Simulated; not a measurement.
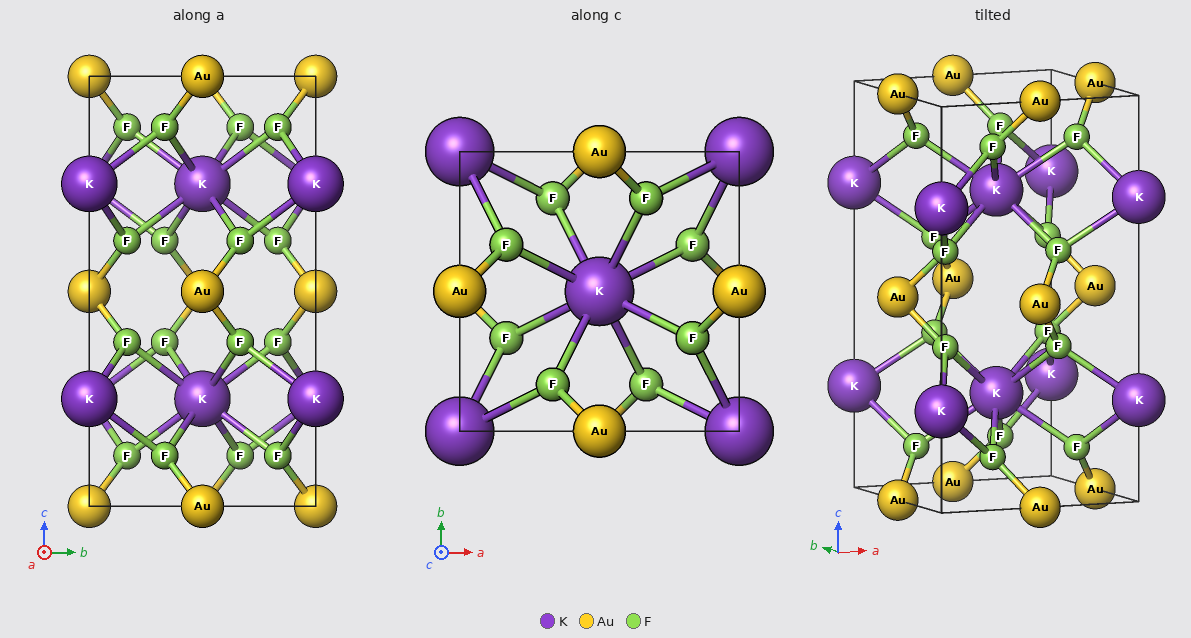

We look at a ball-and-stick model of the crystal along the a axis, along the c axis and slightly off an axis. Thin lines show the conventional unit cell, with boundary atoms drawn in all their periodic places.

Bonding distances used: Au–F up to 2.46 Å, F–K up to 3.38 Å (cut-off distances).

### What is the formula unit?

KAuF₄. The cell holds 4 K, 4 Au, 16 F, counting shared atoms by their share.

### Which Bravais lattice does it have?

Body-centred tetragonal.

### To which atoms is each K bonded?

Eight F.

### Is the bonded network molecular, chain-like, layered or three-dimensional?

With all bonds counted the structure is a three-dimensional framework. Leaving out the bonds to K, what remains is separate AuF4 groups.

The structure was taken from a structure as deposited in the Crystallography Open Database. Earlier steps of the study may have refined or changed the cell and positions. The program was used for an electronic-structure calculation on it.

Time and hardware: the run behind this (12 atoms in its input) took 9.8 s on one thread of Intel Xeon 6975P-C (Granite Rapids). Launch command: `dft run input.yaml --threads 1 --pin off --max-ram 2560MiB --backend cpu --events-out ev --progress --plain --runs-dir out`. The host was shared, and the program was a development build.
